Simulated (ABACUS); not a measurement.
## Band-structure run of LiMnAs (part 1 of 2)

- system: LiMnAs (6 atoms in the cell)
- method: Kohn-Sham DFT of a periodic cell, PBEsol, PseudoDojo NC SR 0.4.1 PBEsol standard, spin-polarised (ABACUS 3.10.1)

The structure derives from an entry of the Crystallography Open Database. It belongs to a series of runs on one base structure; here: bands on the converged density.

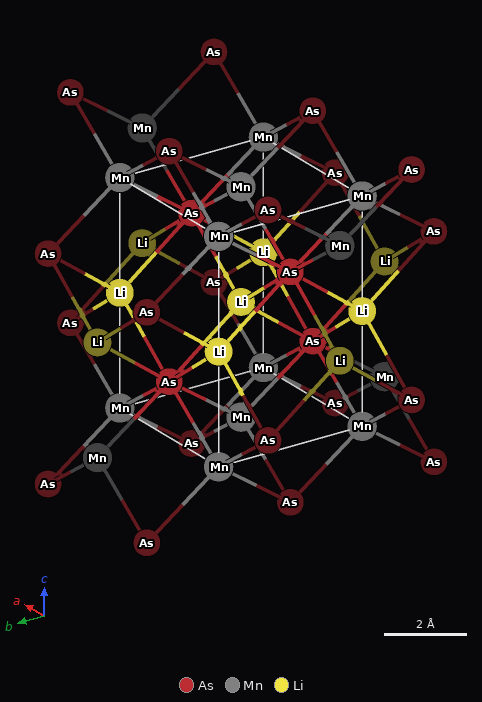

Figure 1. The input geometry (ball-and-stick view of the cell of the calculation, seen at an oblique angle; neighbours outside the cell are drawn fainter). An atom can appear more than once, as a periodic image.

Input:
```
INPUT_PARAMETERS
suffix              LiMnAs
calculation         nscf
basis_type          pw
pseudo_dir          ./
symmetry            -1
dft_functional      pbesol
ecutwfc             97.0
pseudo_rcut         7
nspin               2
nbands              50
ks_solver           dav
smearing_method     fd
smearing_sigma      0.00367493
scf_thr             1e-08
scf_nmax            100
mixing_type         broyden
mixing_beta         0.4
init_chg            file
pw_diag_thr         1e-07
out_band            1
kpar                4
```

File STRU:
```
ATOMIC_SPECIES
As 74.9216 As.upf
Mn 54.9380 Mn.upf
Li 6.9400 Li.upf

LATTICE_CONSTANT
1.8897261246

LATTICE_VECTORS
4.2630000000 0.0000000000 0.0000000000
0.0000000000 4.2630000000 0.0000000000
0.0000000000 0.0000000000 6.1790000000

ATOMIC_POSITIONS
Direct

As
0.0
2
0.5000000000 0.0000000000 0.2420000000 1 1 1 mag 0
0.0000000000 0.5000000000 0.7580000000 1 1 1 mag 0

Mn
0.0
2
0.5000000000 0.5000000000 0.0000000000 1 1 1 mag 4
0.0000000000 0.0000000000 0.0000000000 1 1 1 mag 4

Li
0.0
2
0.5000000000 0.5000000000 0.5000000000 1 1 1 mag 0
0.0000000000 0.0000000000 0.5000000000 1 1 1 mag 0
```

File KPT:
```
K_POINTS
12
Line
0.00000000 0.00000000 0.00000000 6 // G
0.00000000 0.50000000 0.00000000 6 // X
0.50000000 0.50000000 0.00000000 6 // M
0.00000000 0.00000000 0.00000000 6 // G
0.00000000 0.00000000 0.50000000 6 // Z
0.00000000 0.50000000 0.50000000 6 // R
0.50000000 0.50000000 0.50000000 6 // A
0.00000000 0.00000000 0.50000000 1 // Z
0.00000000 0.50000000 0.00000000 6 // X
0.00000000 0.50000000 0.50000000 1 // R
0.50000000 0.50000000 0.00000000 6 // M
0.50000000 0.50000000 0.50000000 1 // A
```

Launch command:
```bash
OMP_NUM_THREADS=1 mpirun -np 4 abacus > log
```

Output:
```
ABACUS v3.10.1

               Atomic-orbital Based Ab-initio Computation at UStc

 ------------------------------------------------------------------------------------

 READING GENERAL INFORMATION
                           global_out_dir = OUT.LiMnAs/
                           global_in_card = INPUT
                               pseudo_dir = ./
                              orbital_dir =
                                    DSIZE = 4
                                    GSIZE = 1

 READING UNITCELL INFORMATION
                                    ntype = 3
                  lattice constant (Bohr) = 1.88973
              lattice constant (Angstrom) = 1

 READING ATOM TYPE 1
                               atom label = As
                      L=0, number of zeta = 1
                      L=1, number of zeta = 1
                      L=2, number of zeta = 1
             number of atom for this type = 2
               magnetization of element 1 = 0

 READING ATOM TYPE 2
                               atom label = Mn
                      L=0, number of zeta = 1
                      L=1, number of zeta = 1
                      L=2, number of zeta = 1
             number of atom for this type = 2
               magnetization of element 2 = 4

 READING ATOM TYPE 3
                               atom label = Li
                      L=0, number of zeta = 1
                      L=1, number of zeta = 1
                      L=2, number of zeta = 1
             number of atom for this type = 2
               magnetization of element 3 = 0

                        TOTAL ATOM NUMBER = 6
DIRECT COORDINATES
    atom                   x                   y                   z     mag                  vx                  vy                  vz
taud_As1            0.5000000000        0.0000000000        0.2420000000  0.0000        0.0000000000        0.0000000000        0.0000000000
taud_As2            0.0000000000        0.5000000000        0.7580000000  0.0000        0.0000000000        0.0000000000        0.0000000000
taud_Mn1            0.5000000000        0.5000000000        0.0000000000  4.0000        0.0000000000        0.0000000000        0.0000000000
taud_Mn2            0.0000000000        0.0000000000        0.0000000000  4.0000        0.0000000000        0.0000000000        0.0000000000
taud_Li1            0.5000000000        0.5000000000        0.5000000000  0.0000        0.0000000000        0.0000000000        0.0000000000
taud_Li2            0.0000000000        0.0000000000        0.5000000000  0.0000        0.0000000000        0.0000000000        0.0000000000

                          Volume (Bohr^3) = 757.784
                             Volume (A^3) = 112.292

 Lattice vectors: (Cartesian coordinate: in unit of a_0)
               +4.263                  +0                  +0
                   +0              +4.263                  +0
                   +0                  +0              +6.179
 Reciprocal vectors: (Cartesian coordinate: in unit of 2 pi/a_0)
            +0.234577                  -0                  +0
                   -0           +0.234577                  -0
                   +0                  -0           +0.161838
 The esolver type has been set to : ksdft_pw

                PAO radial cut off (Bohr) = 7

 Read in pseudopotential file is As.upf
                     pseudopotential type = NC
          exchange-correlation functional = PBESOL
                 nonlocal core correction = 1
                        valence electrons = 15
                                     lmax = 2
                           number of zeta = 3
                     number of projectors = 6
                           L of projector = 0
                           L of projector = 0
                           L of projector = 1
                           L of projector = 1
                           L of projector = 2
                           L of projector = 2
                PAO radial cut off (Bohr) = 7

 Read in pseudopotential file is Mn.upf
                     pseudopotential type = NC
          exchange-correlation functional = PBESOL
                 nonlocal core correction = 1
                        valence electrons = 15
                                     lmax = 2
                           number of zeta = 4
                     number of projectors = 6
                           L of projector = 0
                           L of projector = 0
                           L of projector = 1
                           L of projector = 1
                           L of projector = 2
                           L of projector = 2
                PAO radial cut off (Bohr) = 7

 Read in pseudopotential file is Li.upf
                     pseudopotential type = NC
          exchange-correlation functional = PBESOL
                 nonlocal core correction = 0
                        valence electrons = 3
                                     lmax = 1
                           number of zeta = 2
                     number of projectors = 4
                           L of projector = 0
                           L of projector = 0
                           L of projector = 1
                           L of projector = 1
     initial pseudo atomic orbital number = 42
 The readin total magnetization is 8

 SETUP THE ELECTRONS NUMBER
            electron number of element As = 15
      total electron number of element As = 30
            electron number of element Mn = 15
      total electron number of element Mn = 30
            electron number of element Li = 3
      total electron number of element Li = 6
            AUTOSET number of electrons:  = 66
                           occupied bands = 33
                                   NBANDS = 50
                                   NLOCAL = 54

%%%%%%%%%%%%%%%%%%%%%%%%%%%%%%%%%%%%%%%%%%%%%%%%%%%%%%%%%%%%%%%%%%%%%%%%%%%%%%%%%%%%%%%%%%%%%%%%%%%%%%%%%%
 Warning: the number of valence electrons in pseudopotential > 5 for As: [Ar] 3d10 4s2 4p3
 Warning: the number of valence electrons in pseudopotential > 7 for Mn: [Ar] 3d5 4s2
 Warning: the number of valence electrons in pseudopotential > 1 for Li: [He] 2s1
 Pseudopotentials with additional electrons can yield (more) accurate outcomes, but may be less efficient.
 If you're confident that your chosen pseudopotential is appropriate, you can safely ignore this warning.
%%%%%%%%%%%%%%%%%%%%%%%%%%%%%%%%%%%%%%%%%%%%%%%%%%%%%%%%%%%%%%%%%%%%%%%%%%%%%%%%%%%%%%%%%%%%%%%%%%%%%%%%%%

 SETUP THE PLANE WAVE BASIS
 energy cutoff for charge/potential (unit:Ry) = 388
            fft grid for charge/potential = [ 54, 54, 75 ]
                        fft grid division = [ 1, 1, 1 ]
        big fft grid for charge/potential = [ 54, 54, 75 ]
                                     nbxx = 218700
                                     nrxx = 218700

 SETUP PLANE WAVES FOR CHARGE/POTENTIAL
                    number of plane waves = 97953
                         number of sticks = 2009

 PARALLEL PW FOR CHARGE/POTENTIAL
     PROC   COLUMNS(POT)             PW
        1           2009          97953
 --------------- sum -------------------
        1           2009          97953
                            number of |g| = 5681
                                  max |g| = 35.0955
                                  min |g| = 0

----------- Double Check Mixing Parameters Begin ------------
mixing_type: broyden
mixing_beta: 0.4
mixing_gg0: 1
mixing_gg0_min: 0.1
mixing_beta_mag: 1.6
mixing_gg0_mag: 0
mixing_ndim: 8
----------- Double Check Mixing Parameters End ------------

 SETUP K-POINTS
                                    nspin = 2
                                   nkstot = 57
K-POINTS DIRECT COORDINATES
 KPOINTS    DIRECT_X    DIRECT_Y    DIRECT_Z  WEIGHT
       1  0.00000000  0.00000000  0.00000000  1.0000
       2  0.00000000  0.08333333  0.00000000  1.0000
       3  0.00000000  0.16666667  0.00000000  1.0000
       4  0.00000000  0.25000000  0.00000000  1.0000
       5  0.00000000  0.33333333  0.00000000  1.0000
       6  0.00000000  0.41666667  0.00000000  1.0000
       7  0.00000000  0.50000000  0.00000000  1.0000
       8  0.08333333  0.50000000  0.00000000  1.0000
       9  0.16666667  0.50000000  0.00000000  1.0000
      10  0.25000000  0.50000000  0.00000000  1.0000
      11  0.33333333  0.50000000  0.00000000  1.0000
      12  0.41666667  0.50000000  0.00000000  1.0000
      13  0.50000000  0.50000000  0.00000000  1.0000
      14  0.41666667  0.41666667  0.00000000  1.0000
      15  0.33333333  0.33333333  0.00000000  1.0000
      16  0.25000000  0.25000000  0.00000000  1.0000
      17  0.16666667  0.16666667  0.00000000  1.0000
      18  0.08333333  0.08333333  0.00000000  1.0000
      19  0.00000000  0.00000000  0.00000000  1.0000
      20  0.00000000  0.00000000  0.08333333  1.0000
      21  0.00000000  0.00000000  0.16666667  1.0000
      22  0.00000000  0.00000000  0.25000000  1.0000
      23  0.00000000  0.00000000  0.33333333  1.0000
      24  0.00000000  0.00000000  0.41666667  1.0000
      25  0.00000000  0.00000000  0.50000000  1.0000
      26  0.00000000  0.08333333  0.50000000  1.0000
      27  0.00000000  0.16666667  0.50000000  1.0000
      28  0.00000000  0.25000000  0.50000000  1.0000
      29  0.00000000  0.33333333  0.50000000  1.0000
      30  0.00000000  0.41666667  0.50000000  1.0000
[... 27 further k points ...]

           k-point number in this process = 15
       minimum distributed K point number = 14
                             nks(nspin=2) = 30
                          nkstot(nspin=2) = 114

[... K-POINTS CARTESIAN COORDINATES: 30 rows ...]

[... K-POINTS DIRECT COORDINATES: 30 rows ...]

 SETUP PLANE WAVES FOR WAVE FUNCTIONS
     energy cutoff for wavefunc (unit:Ry) = 97
              fft grid for wave functions = [ 54, 54, 75 ]
                    number of plane waves = 14431
                         number of sticks = 553

 PARALLEL PW FOR WAVE FUNCTIONS
     PROC   COLUMNS(POT)             PW
        1            553          14431
 --------------- sum -------------------
        1            553          14431

 SETUP NONLOCAL PSEUDOPOTENTIALS IN PLANE WAVE BASIS
 As non-local projectors:
 projector 1 L=0
 projector 2 L=0
 projector 3 L=1
 projector 4 L=1
 projector 5 L=2
 projector 6 L=2
 Mn non-local projectors:
 projector 1 L=0
 projector 2 L=0
 projector 3 L=1
 projector 4 L=1
 projector 5 L=2
 projector 6 L=2
 Li non-local projectors:
 projector 1 L=0
 projector 2 L=0
 projector 3 L=1
 projector 4 L=1
      TOTAL NUMBER OF NONLOCAL PROJECTORS = 88

 Init Non-Local PseudoPotential table :
 Init Non-Local-Pseudopotential done.

                                     npwx = 12249

 Make real space PAO into reciprocal space.
       max mesh points in Pseudopotential = 701
     dq(describe PAO in reciprocal space) = 0.01
                                    max q = 1186

 number of pseudo atomic orbitals for As is 3
WARNING: norm of atomic wavefunction # 2 of atomic type As is 0.99998, renormalized
WARNING: norm of atomic wavefunction # 3 of atomic type As is 0.998504, renormalized

 number of pseudo atomic orbitals for Mn is 4
WARNING: norm of atomic wavefunction # 3 of atomic type Mn is 0.999957, renormalized
WARNING: norm of atomic wavefunction # 4 of atomic type Mn is 0.995913, renormalized

 number of pseudo atomic orbitals for Li is 2
WARNING: norm of atomic wavefunction # 2 of atomic type Li is 0.9722, renormalized

 -------------------------------------------
 NONSELF-CONSISTENT
 -------------------------------------------
                                 init_chg = file
 try to read charge from file
 Read in the charge density: OUT.LiMnAs//LiMnAs-CHARGE-DENSITY.restart

 PW ALGORITHM --------------- ION=   1  ELEC=   1--------------------------------

 k(1/114) Iter steps (avg)=14 threshold=1e-07

 k(2/114) Iter steps (avg)=12 threshold=1e-07
 k(3/114) Iter steps (avg)=12 threshold=1e-07
 k(4/114) Iter steps (avg)=10 threshold=1e-07
 k(5/114) Iter steps (avg)=11 threshold=1e-07
 k(6/114) Iter steps (avg)=12 threshold=1e-07
 k(7/114) Iter steps (avg)=12 threshold=1e-07
 k(8/114) Iter steps (avg)=12 threshold=1e-07
 k(9/114) Iter steps (avg)=11 threshold=1e-07
 k(10/114) Iter steps (avg)=11 threshold=1e-07
 k(11/114) Iter steps (avg)=12 threshold=1e-07
 k(12/114) Iter steps (avg)=13 threshold=1e-07
 k(13/114) Iter steps (avg)=14 threshold=1e-07
 k(14/114) Iter steps (avg)=12 threshold=1e-07
 k(15/114) Iter steps (avg)=13 threshold=1e-07
 k(16/114) Iter steps (avg)=14 threshold=1e-07
 k(17/114) Iter steps (avg)=12 threshold=1e-07
 k(18/114) Iter steps (avg)=12 threshold=1e-07
 k(19/114) Iter steps (avg)=9 threshold=1e-07
 k(20/114) Iter steps (avg)=10 threshold=1e-07
 k(21/114) Iter steps (avg)=11 threshold=1e-07
 k(22/114) Iter steps (avg)=12 threshold=1e-07
 k(23/114) Iter steps (avg)=11 threshold=1e-07
 k(24/114) Iter steps (avg)=11 threshold=1e-07
 k(25/114) Iter steps (avg)=11 threshold=1e-07
 k(26/114) Iter steps (avg)=17 threshold=1e-07
 k(27/114) Iter steps (avg)=17 threshold=1e-07
 k(28/114) Iter steps (avg)=25 threshold=1e-07
 k(29/114) Iter steps (avg)=19 threshold=1e-07
 k(30/114) Iter steps (avg)=15 threshold=1e-07
[... levels at 30 k points of this process ...]

          total magnetism (Bohr mag/cell) = 8.52136
       absolute magnetism (Bohr mag/cell) = 8.69249
                        nelec for spin up = 37.2607
                      nelec for spin down = 28.7393

 Density error is 0.00000000000
                          Error Threshold = 1.00000000000e-07
```

The ABACUS run behind this (6 atoms in its input, one SCF iteration) took 69 s of wall time on 4 MPI ranks of Intel Xeon 6975P-C (Granite Rapids). The host was shared, so the time is rough.
